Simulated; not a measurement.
SnO$_{2}$

Input

```
crystal:
  lattice:
    - [4.788004, 0.0, 0.0]
    - [0.0, 4.866582, 0.0]
    - [0.0, 0.0, 3.240898]
  atoms:
    - { symbol: Sn, position: [0.0, 0.0, 0.0] }
    - { symbol: Sn, position: [0.5, 0.5, 0.5] }
    - { symbol: O, position: [0.708145, 0.678958, 0.0] }
    - { symbol: O, position: [0.208145, 0.821042, 0.5] }
    - { symbol: O, position: [0.791855, 0.178958, 0.5] }
    - { symbol: O, position: [0.291855, 0.321042, 0.0] }
hamiltonian:
  xc: revpbe
  pseudopotentials: { kind: paw }
  dispersion: d3bj
kpoints:
  mp_grid: { grid: [6, 6, 8] }
scf:
  occupations: { method: fermi_dirac, width: 0.05 }
output:
  forces: true
  stress: true
  eigenvalues: true
  write_density: true
  write_potential: true
  elf: true
  volumetric_format: npy
relax:
  f_tol: 0.01
  max_steps: 40
  cell: { stress_tol: 0.05 }
```

Launched as:

```sh
dft run input.yaml --threads 2 --pin off --max-ram 5632MiB --backend cpu --events-out ev --progress --plain --runs-dir out
```

Below, planes, directions and counts refer to the conventional cell (a = 4.79 Å, b = 4.79 Å, c = 3.23 Å, α = 90.00°, β = 90.00°, γ = 90.00°).

The fields are those of the relaxed geometry.

Space group P4₂/mnm (the run itself found Pnnm); a cell that goes back to a database of computed crystals (as listed there, or changed since), not necessarily the ambient phase.

All numbers below come from Kohn-Sham DFT of a periodic cell, revPBE with D3(BJ), built-in PAW.

> What will maps of the valence pseudo-density and electron localisation function show?

Sn–O (2.07 Å): the density is about 0.64 e/Å³ at the midpoint; the ELF peaks at about 0.80 in the valence shell of O, 0.6 Å from its nucleus, and is about 0.25 at the midpoint (no localised pair shows between them).

> Does the calculation give a band gap?

It is gapped, with a Kohn–Sham gap of 0.89 eV on the k-point mesh (the band edges may lie off the mesh, which would make the gap smaller).

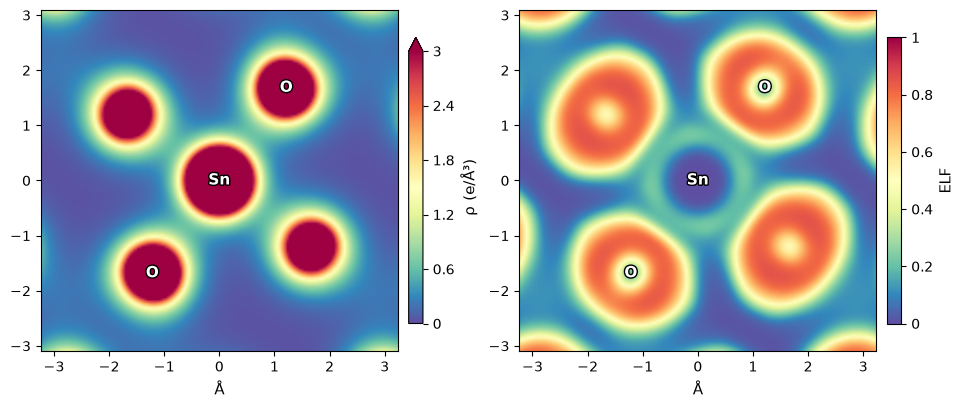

Computed valence pseudo-density and electron localisation function on the (111) plane of the conventional cell, in this order. Atoms just off the plane (O, 0.3 Å away) can leave unmarked features too.

Time and hardware: the revPBE+D3(BJ) cell relaxation behind this (6 atoms in its input) took 50 s of wall time on 2 threads of Intel Xeon at 2.1 GHz (Emerald Rapids), with a peak memory of 0.49 GiB. The host was shared with other jobs. The program was a development build.
